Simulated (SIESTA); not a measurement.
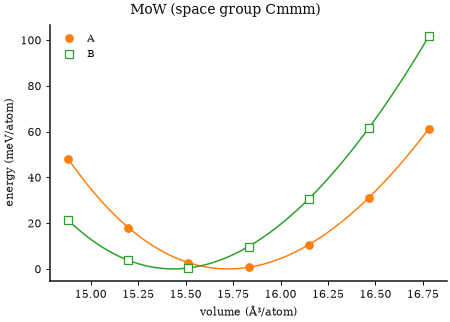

The picture above shows the energy against volume, with one curve for each functional, for MoW (space group Cmmm). The labels are replaced by letters. In alphabetical order the cases are: LDA; PBEsol.

Method: DFT in numerical atomic orbitals with pseudopotentials, no spin polarisation; energies at scaled volumes of the given cell, shape and fractions fixed, counted from the fit's minimum, third-order Birch-Murnaghan fit (SIESTA 5.4.2). All runs: no spin polarisation.

k mesh 10×10×6; occupations Fermi–Dirac; smearing width 0.05 eV; potentials PseudoDojo 0.4 standard, converted to PSML, two zetas on semicore shells.

Which letter stands for which functional?

Answer. A: PBEsol; B: LDA.

Note: mulliken charges of long orbitals; short basis over semicore shells; the atomic fractions, and in a volume scan the shape, are frozen while scaling, which makes layered, chain and framework solids too stiff.

Timing: 16 timed runs behind this (inputs of 2 atoms) took 86 s to 12 min of wall time each (median 99 s), on one thread of Arm Neoverse V1 or Arm Neoverse V2. The hosts were shared with other jobs, which can slow a run.
